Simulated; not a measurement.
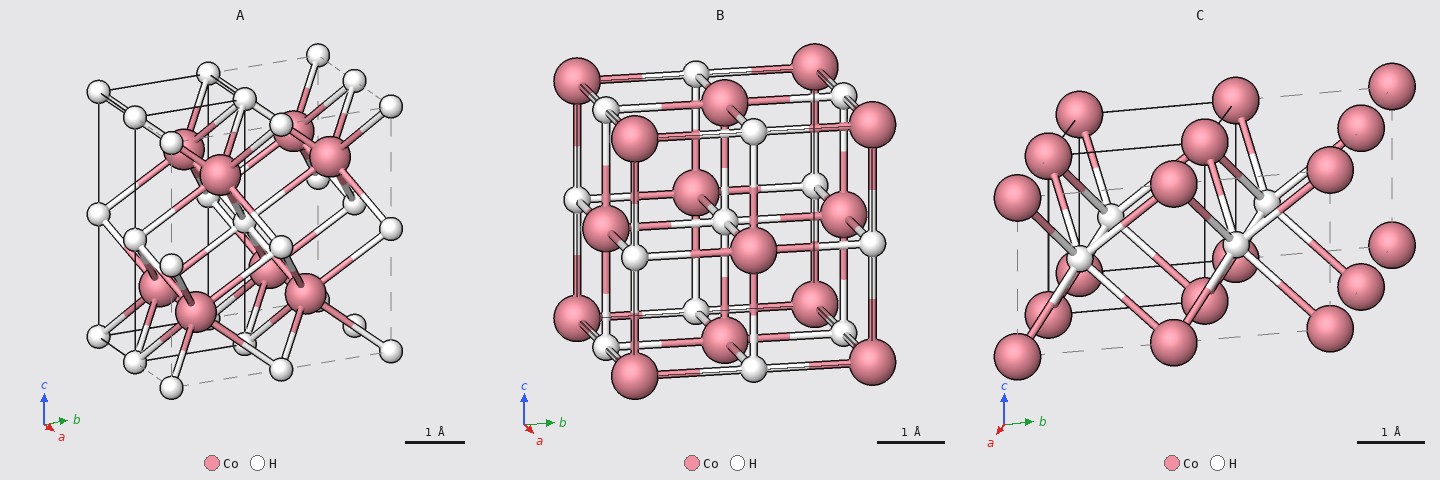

Three structures of CoH, each relaxed to rest (conventional cells in solid outline, small ones repeated, each panel with its own scale). Method: DFT PBE, scalar-relativistic, plane waves, PAW, with collinear spins.

> What are the structures shown?

A: anti-NiAs type, P6_3/mmc; B: rock salt (NaCl type), Fm-3m; C: tungsten carbide (WC) type, P-6m2.

> Which of these is lowest in energy, and how far above it do the others lie?

B, then A (+16 meV/atom) and C (+244 meV/atom), energies at zero smearing.

> Collect the results in a table.

| panel | structure | E − E(lowest) (meV/atom) | volume (Å³/atom) | gap (eV) |
| --- | --- | --- | --- | --- |
| B | Fm-3m | 0 | 6.3 | metal |
| A | P6_3/mmc | 16 | 6.4 | metal |
| C | P-6m2 | 244 | 6.7 | metal |

Some of these may be structure types tried for this composition rather than known phases, and the most stable form need not be among them. Gaps are taken on the k-mesh or band path of each run.

Wall-clock times: PBE single point (4 atoms), 32 s on 2 threads; PBE cell relaxation (2 runs, 2 atoms), 9.6 to 78 s each on 1 to 2 threads. They ran on Arm Neoverse V1 or Intel Xeon 6975P-C (Granite Rapids). Each time covers all that its run computed. The hosts were shared, and the program was a development build.
